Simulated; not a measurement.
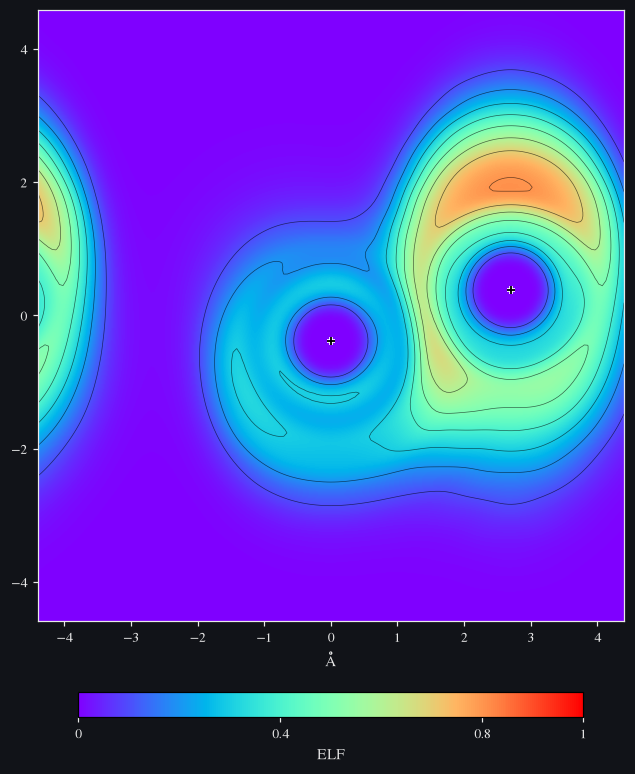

The ELF on a plane through atoms (crosses mark nuclei in the plane).

Theory: DFT PBE, scalar-relativistic, plane waves, PAW.

Candidates:
A. InSb (slab), a = 4.68 Å, b = 4.68 Å, c = 24.96 Å, α = 90.00°, β = 90.00°, γ = 120.00°. 
B. ZnS, a = 3.84 Å, b = 3.84 Å, c = 6.30 Å, α = 90.00°, β = 90.00°, γ = 120.00°. Space group P6₃mc; a cell that goes back to a database of computed crystals (as listed there, or changed since), not necessarily the ambient phase.

### Which candidate gave the map?

Candidate A: InSb on the (110) plane of the calculation cell, a cut from vacuum to vacuum, which holds In and Sb. In–Sb (2.81 Å): the ELF is about 0.60 at the midpoint.

Run times: of two timed runs behind this (PBE cell relaxation), the shorter took 5.6 s of wall time and the longer 35 s, on 1 to 4 threads of Arm Neoverse V1 or Arm Neoverse V2. Shared hosts; development build.
